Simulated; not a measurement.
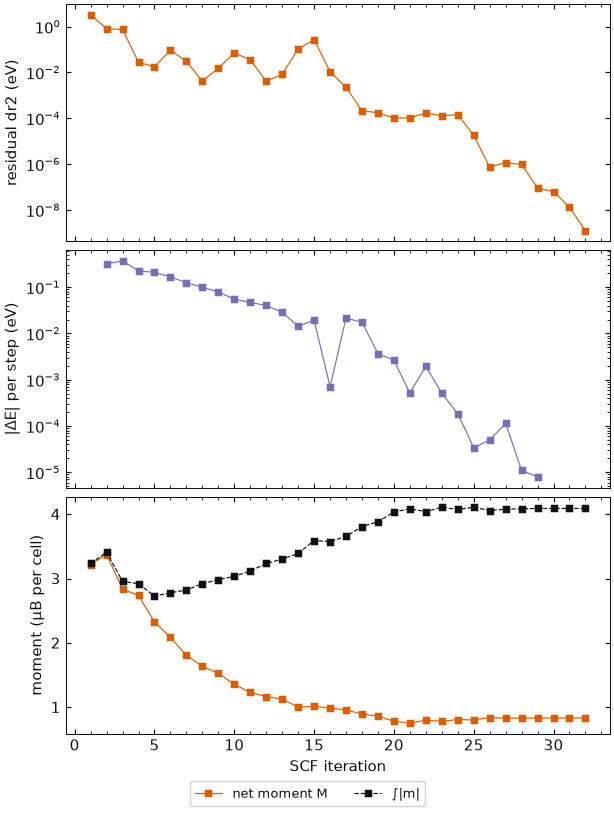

The plot shows the SCF iterations of a calculation: density residual dr2, step-to-step change of the Harris–Foulkes energy, magnetic moments. Energy differences below 3 × 10⁻⁶ eV aren't drawn. dr2 is the charge part; the magnetisation has a residual of its own.

The run: VFe (Pm-3m, 2 atoms in the cell), by the program, DFT r2SCAN, scalar-relativistic, plane waves, PAW; cutoff 500 eV, 6×6×6 k-mesh, Gaussian smearing of 0.1 eV, collinear spins.

### How did this run end?

The run converged; it took 32 iterations. The residual falls unevenly and jumps up by a factor of two or more 5 times on the way down. The program keeps the magnetisation out of the quasi-Newton mixer until iteration 13 and then restarts the mixer with it.

### How do the moments develop?

The net moment goes from 3.2 to 0.8 μB per cell. ∫|m| ends at 4.1 μB.

Run time: the r2SCAN single point behind this (2 atoms in its input) took 10 s of wall time on one thread of virtual AMD Turin (Zen 5), with a peak memory of 0.42 GiB. The host was shared, and the program was a development build.
